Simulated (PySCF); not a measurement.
# Density-of-states run, with input and output: MoPt (part 2 of 2)

The same run, continued: MoPt (P-6m2, 2 atoms in the cell); Kohn-Sham DFT of a periodic cell in Gaussian orbitals, PBEsol, DZVP-MOLOPT-SR/GTH-PBE, no spin polarisation (PySCF 2.14.0); 11×11×6 k-mesh, fermi-dirac of 0.05 eV. The structure derives from a Materials Project entry.

Geometry of the input (Å; fractional positions):
```
2.8215  0.0000  0.0000
-1.4107  2.4435  0.0000
0.0000  0.0000  4.5271
Pt 0.3333  0.6667  0.5000
Mo 0.6667  0.3333  0.0000
```

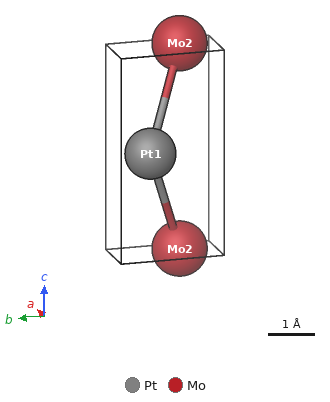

*The structure as given in the input (ball-and-stick view of the cell of the calculation, seen at an oblique angle; atoms are numbered from 1 in the order of the input). An atom can appear more than once, as a periodic image.*

Log, continued
```
******** PBC SCF flags ********
N kpts (BZ) = 726
N kpts (IBZ) = 64
Exchange divergence treatment (exxdiv) = ewald
    madelung (= occupied orbital energy shift) = 0.053435777668436074
    Total energy shift due to Ewald probe charge = -1/2 * Nelec*madelung = -0.854972442695
DF object = <pyscf.pbc.df.fft.FFTDF object>
XC functionals = pbesol
small_rho_cutoff = 0
Uniform grid, mesh = [27 27 43]
Set gradient conv threshold to 0.000316228
nelec by numeric integration = 31.999999999999563
init E= -185.187914746931
    sigma = 0.00183747  Optimized mu = 0.911157073719  entropy = 0.129882785136
nelec by numeric integration = 31.999999999992223
    Total E(T) = -186.16772157021  Free energy = -186.167960225932  E0 = -186.167840898071
cycle= 1 E= -186.16772157021  delta_E= -0.98  |g|= 24.8  |ddm|= 47.7
    sigma = 0.00183747  Optimized mu = 0.894521479203  entropy = 0.249172512565
nelec by numeric integration = 32.000000000303004
    Total E(T) = -156.353359481573  Free energy = -156.35381732859  E0 = -156.353588405082
cycle= 2 E= -156.353359481573  delta_E= 29.8  |g|= 87.2  |ddm|=  171
    sigma = 0.00183747  Optimized mu = 0.828407923007  entropy = 0.315365480685
nelec by numeric integration = 31.99999999996041
    Total E(T) = -187.704998882878  Free energy = -187.705578357488  E0 = -187.705288620183
cycle= 3 E= -187.704998882878  delta_E= -31.4  |g|= 12.5  |ddm|=  166
    sigma = 0.00183747  Optimized mu = 0.803657484295  entropy = 0.18694749273
nelec by numeric integration = 31.999999999964125
    Total E(T) = -188.2327472264  Free energy = -188.23309073681  E0 = -188.232918981605
cycle= 4 E= -188.2327472264  delta_E= -0.528  |g|= 1.33  |ddm|=   15
    sigma = 0.00183747  Optimized mu = 0.825483936895  entropy = 0.37006449898
nelec by numeric integration = 31.99999999996599
    Total E(T) = -188.211997456728  Free energy = -188.212677439143  E0 = -188.212337447936
cycle= 5 E= -188.211997456728  delta_E= 0.0207  |g|= 2.83  |ddm|= 8.11
    sigma = 0.00183747  Optimized mu = 0.817186726359  entropy = 0.203746151434
nelec by numeric integration = 31.999999999967333
    Total E(T) = -188.244648698497  Free energy = -188.245023075938  E0 = -188.244835887217
cycle= 6 E= -188.244648698497  delta_E= -0.0327  |g|= 0.367  |ddm|= 5.63
    sigma = 0.00183747  Optimized mu = 0.816093190981  entropy = 0.247143295901
nelec by numeric integration = 31.999999999965702
    Total E(T) = -188.244961289826  Free energy = -188.245415408218  E0 = -188.245188349022
cycle= 7 E= -188.244961289826  delta_E= -0.000313  |g|= 0.178  |ddm|= 1.41
    sigma = 0.00183747  Optimized mu = 0.816258181606  entropy = 0.235855506045
nelec by numeric integration = 31.99999999996595
    Total E(T) = -188.245091054605  Free energy = -188.245524432022  E0 = -188.245307743313
cycle= 8 E= -188.245091054605  delta_E= -0.00013  |g|= 0.0125  |ddm|= 0.327
    sigma = 0.00183747  Optimized mu = 0.81620697771  entropy = 0.23558685089
nelec by numeric integration = 31.99999999996599
    Total E(T) = -188.245092308532  Free energy = -188.245525192303  E0 = -188.245308750418
cycle= 9 E= -188.245092308532  delta_E= -1.25e-06  |g|= 0.000757  |ddm|= 0.0312
    sigma = 0.00183747  Optimized mu = 0.816206175594  entropy = 0.235536673032
nelec by numeric integration = 31.999999999965993
    Total E(T) = -188.245092403689  Free energy = -188.24552519526  E0 = -188.245308799474
cycle= 10 E= -188.245092403689  delta_E= -9.52e-08  |g|= 9.01e-05  |ddm|= 0.00275
    sigma = 0.00183747  Optimized mu = 0.816205147989  entropy = 0.235585028989
nelec by numeric integration = 31.999999999965976
    Total E(T) = -188.245092313915  Free energy = -188.245525194338  E0 = -188.245308754127
Extra cycle  E= -188.245092313915  delta_E= 8.98e-08  |g|= 0.000536  |ddm|= 0.00137
converged SCF energy = -188.245092313915
levels (eV)
k  0.0000  0.0000  0.0000   -76.374 -40.353 -31.396 -31.034 -31.034 -13.419 -12.697 -12.697 12.890 15.817 18.472 18.472 19.731 19.862 19.862 21.507 21.507 22.379 24.322 24.322 30.723
k  0.0000  0.0000  0.5000   -76.373 -40.355 -31.389 -31.034 -31.034 -13.450 -12.697 -12.697 14.068 16.555 17.983 18.331 18.331 19.564 19.564 20.084 22.296 22.296 24.234 24.234 36.742
k  0.0000  0.0000  0.6667   -76.373 -40.355 -31.391 -31.034 -31.034 -13.442 -12.697 -12.697 13.711 16.230 18.358 18.358 18.723 19.645 19.645 20.449 22.066 22.066 24.295 24.295 34.758
k  0.0000  0.0000  0.8333   -76.373 -40.354 -31.394 -31.034 -31.034 -13.426 -12.697 -12.697 13.133 15.923 18.428 18.428 19.503 19.796 19.796 21.584 21.675 21.675 24.334 24.334 32.025
k  0.5455  0.4545  0.0000   -76.358 -40.208 -31.358 -31.314 -31.104 -13.697 -13.281 -12.930 15.541 16.477 16.767 18.714 19.572 20.075 20.527 21.747 24.552 24.745 25.918 28.282 31.058
k  0.5455  0.4545  0.5000   -76.359 -40.208 -31.358 -31.316 -31.104 -13.689 -13.278 -12.932 15.472 16.013 17.053 18.444 19.495 21.068 21.637 22.892 23.076 23.969 25.643 25.956 29.414
k  0.5455  0.4545  0.6667   -76.359 -40.208 -31.358 -31.315 -31.104 -13.691 -13.278 -12.932 15.401 16.160 17.208 18.409 19.248 20.601 21.693 22.776 23.296 24.066 25.952 26.387 29.656
k  0.5455  0.4545  0.8333   -76.359 -40.208 -31.358 -31.314 -31.104 -13.695 -13.280 -12.931 15.469 16.210 17.335 18.555 18.869 20.420 21.405 21.737 24.120 24.580 25.936 27.662 30.315
k  0.6364  0.3636  0.0000   -76.360 -40.231 -31.364 -31.271 -31.093 -13.548 -13.303 -12.894 15.548 16.685 16.865 18.806 18.868 20.112 20.260 21.094 23.517 24.537 24.943 30.405 30.793
k  0.6364  0.3636  0.5000   -76.361 -40.231 -31.363 -31.273 -31.093 -13.541 -13.305 -12.896 15.606 16.242 17.170 18.678 19.547 19.677 20.902 22.237 23.198 23.949 24.600 25.105 31.753
k  0.6364  0.3636  0.6667   -76.361 -40.231 -31.363 -31.272 -31.093 -13.543 -13.304 -12.896 15.509 16.419 17.225 18.581 19.332 19.620 20.988 21.844 23.486 23.490 25.101 26.059 31.364
k  0.6364  0.3636  0.8333   -76.361 -40.231 -31.364 -31.271 -31.093 -13.546 -13.303 -12.895 15.504 16.485 17.295 18.467 19.003 19.793 20.996 21.072 23.472 24.127 25.052 28.315 30.819
k  0.7273  0.2727  0.0000   -76.364 -40.269 -31.374 -31.198 -31.075 -13.339 -13.292 -12.834 15.002 16.658 17.598 18.011 19.144 20.055 20.149 20.613 22.152 23.649 24.499 29.258 30.378
k  0.7273  0.2727  0.5000   -76.365 -40.270 -31.371 -31.199 -31.075 -13.350 -13.287 -12.835 15.611 16.644 17.303 18.429 18.922 19.616 19.956 21.060 23.547 23.604 23.965 24.030 34.936
k  0.7273  0.2727  0.6667   -76.365 -40.270 -31.372 -31.199 -31.075 -13.347 -13.288 -12.835 15.386 16.826 17.288 18.256 19.164 19.442 20.063 21.077 22.727 23.519 24.147 25.440 34.066
k  0.7273  0.2727  0.8333   -76.365 -40.269 -31.373 -31.199 -31.075 -13.342 -13.291 -12.834 15.106 16.739 17.528 18.056 19.227 19.623 20.138 20.932 22.248 23.585 24.400 27.437 32.231
k  0.7273  0.6364  0.0000   -76.355 -40.188 -31.353 -31.261 -31.206 -13.505 -13.306 -13.262 16.483 17.034 17.528 18.062 18.121 20.208 21.307 22.902 23.540 23.699 26.352 27.995 29.397
k  0.7273  0.6364  0.5000   -76.356 -40.188 -31.354 -31.262 -31.207 -13.500 -13.304 -13.254 16.828 16.907 17.510 17.754 18.396 20.284 21.106 21.809 22.483 24.436 27.846 29.686 30.142
k  0.7273  0.6364  0.6667   -76.356 -40.188 -31.353 -31.262 -31.207 -13.501 -13.305 -13.256 16.687 17.196 17.467 17.519 18.431 20.248 21.380 21.961 22.659 24.195 27.966 28.202 31.001
k  0.7273  0.6364  0.8333   -76.355 -40.188 -31.353 -31.261 -31.206 -13.503 -13.306 -13.260 16.565 17.126 17.449 17.753 18.329 20.221 21.346 22.749 23.094 23.774 26.831 28.182 29.803
k  0.7273  0.7273  0.0000   -76.356 -40.196 -31.355 -31.268 -31.181 -13.531 -13.270 -13.214 16.571 16.932 17.500 17.781 18.191 20.275 21.042 22.716 23.214 23.800 26.246 28.611 30.401
k  0.7273  0.7273  0.5000   -76.358 -40.196 -31.355 -31.269 -31.181 -13.525 -13.263 -13.213 16.672 16.737 17.518 18.072 18.286 20.165 21.171 21.530 22.768 24.541 26.388 28.897 30.829
k  0.7273  0.7273  0.6667   -76.357 -40.196 -31.355 -31.269 -31.181 -13.526 -13.265 -13.213 16.636 16.864 17.440 17.889 18.334 20.163 21.279 21.915 22.728 24.093 26.761 28.821 30.755
k  0.7273  0.7273  0.8333   -76.356 -40.196 -31.355 -31.268 -31.181 -13.529 -13.268 -13.214 16.590 17.018 17.352 17.729 18.340 20.230 21.116 22.698 22.901 23.697 26.544 28.803 30.644
k  0.8182  0.1818  0.0000   -76.369 -40.311 -31.385 -31.118 -31.055 -13.378 -13.006 -12.767 13.979 16.471 17.899 18.560 19.273 19.473 20.190 21.113 21.277 22.514 24.433 27.242 30.535
k  0.8182  0.1818  0.5000   -76.369 -40.312 -31.380 -31.119 -31.055 -13.399 -13.004 -12.768 15.026 16.969 17.479 18.183 18.736 19.105 19.640 20.713 22.740 23.016 23.882 24.130 37.667
k  0.8182  0.1818  0.6667   -76.369 -40.311 -31.381 -31.119 -31.055 -13.394 -13.004 -12.768 14.686 16.833 17.728 18.160 19.103 19.110 19.648 20.853 22.257 22.793 24.107 24.828 35.090
k  0.8182  0.1818  0.8333   -76.369 -40.311 -31.384 -31.118 -31.055 -13.383 -13.006 -12.768 14.183 16.579 17.890 18.408 19.176 19.583 19.774 21.029 21.642 22.569 24.357 26.180 32.152
k  0.8182  0.6364  0.0000   -76.356 -40.197 -31.355 -31.289 -31.155 -13.606 -13.271 -13.120 16.347 16.516 17.240 18.315 18.596 20.216 20.700 22.870 23.594 23.985 26.193 28.207 31.253
k  0.8182  0.6364  0.5000   -76.358 -40.197 -31.356 -31.290 -31.156 -13.600 -13.265 -13.120 16.259 16.426 17.272 18.395 19.180 19.538 21.391 22.335 22.805 24.575 25.904 28.442 29.823
k  0.8182  0.6364  0.6667   -76.357 -40.197 -31.356 -31.290 -31.155 -13.601 -13.267 -13.120 16.097 16.762 17.227 18.228 18.883 19.775 21.819 21.943 23.153 24.063 26.497 27.946 30.486
k  0.8182  0.6364  0.8333   -76.357 -40.197 -31.355 -31.289 -31.155 -13.605 -13.270 -13.120 16.163 16.696 17.402 18.017 18.728 20.016 21.128 22.766 23.492 23.718 26.441 28.053 31.464
k  0.8182  0.7273  0.0000   -76.359 -40.217 -31.360 -31.263 -31.135 -13.518 -13.290 -13.049 16.398 16.813 17.103 17.815 18.427 20.406 20.521 22.157 22.573 24.069 25.744 30.285 31.319
k  0.8182  0.7273  0.5000   -76.360 -40.217 -31.360 -31.265 -31.135 -13.512 -13.288 -13.050 16.333 16.502 17.347 18.353 18.662 19.704 21.311 21.340 23.034 24.442 24.778 26.912 32.069
k  0.8182  0.7273  0.6667   -76.360 -40.217 -31.360 -31.264 -31.135 -13.513 -13.288 -13.050 16.242 16.758 17.195 18.170 18.685 19.731 21.235 21.726 22.868 23.542 25.927 27.369 31.546
k  0.8182  0.7273  0.8333   -76.359 -40.217 -31.360 -31.264 -31.135 -13.516 -13.289 -13.049 16.298 16.920 17.075 17.848 18.587 20.036 20.885 22.101 22.601 23.748 25.916 29.302 30.753
k  0.8182  0.8182  0.0000   -76.362 -40.249 -31.369 -31.218 -31.103 -13.361 -13.320 -12.937 15.717 17.131 17.305 17.343 18.701 20.343 20.663 21.075 21.693 24.220 24.674 30.417 30.531
k  0.8182  0.8182  0.5000   -76.363 -40.250 -31.367 -31.220 -31.103 -13.356 -13.326 -12.938 16.213 16.664 17.260 17.866 19.079 19.685 20.524 20.730 23.156 23.912 24.317 25.174 34.757
k  0.8182  0.8182  0.6667   -76.363 -40.249 -31.367 -31.219 -31.103 -13.358 -13.324 -12.938 16.015 16.843 17.304 17.672 19.065 19.822 20.454 20.906 22.694 23.429 25.031 26.051 34.027
k  0.8182  0.8182  0.8333   -76.363 -40.249 -31.368 -31.219 -31.103 -13.360 -13.321 -12.937 15.796 17.027 17.363 17.410 18.836 20.317 20.383 21.048 21.963 23.906 24.846 28.208 32.454
Mulliken charges [-0.26799  0.26799]
    7.20    0.0000
    7.70    0.0000
    8.20    0.0000
    8.70    0.0000
    9.20    0.0000
    9.70    0.0000
   10.20    0.0000
   10.70    0.0000
   11.20    0.0000
   11.70    0.0000
   12.20    0.0000
   12.70    0.0038
   13.20    0.0895
   13.70    0.1195
   14.20    0.2045
   14.70    0.3523
   15.20    0.4367
   15.70    1.6611
   16.20    1.9188
   16.70    3.0428
   17.20    3.5814
   17.70    1.6926
   18.20    2.4929
   18.70    2.8459
   19.20    2.4670
   19.70    2.8456
   20.20    2.1572
   20.70    1.8603
   21.20    2.2371
   21.70    1.8209
   22.20    1.4490
   22.70    2.1378
   23.20    1.3318
   23.70    2.2748
   24.20    2.5319
   24.70    1.2316
   25.20    0.6291
   25.70    0.9089
   26.20    0.8498
   26.70    0.5344
   27.20    0.4478
   27.70    0.2828
   28.20    0.8864
   28.70    0.3550
   29.20    0.3375
   29.70    0.3495
   30.20    0.5544
   30.70    0.9043
   31.20    0.4303
   31.70    0.4982
   32.20    0.9892
```

Key numbers

- outcome: converged
- space group (tolerance 0.01 Å): P-6m2 (187)
- electrons treated: 32
- free energy: −5122.4217 eV
- total energy: −5122.4099 eV
- Fermi energy: 22.210 eV
- gap on the k-point mesh: none (metallic)
- hardware: 4 threads of Intel Xeon @ 2.50GHz (Skylake/Cascade Lake), 189 GiB of memory available, shared host
- wall time: 48 min (CPU time 2.9 h)
- peak memory: 5.5 GiB

Remarks

Spin–orbit coupling is left out, which matters for Pt.
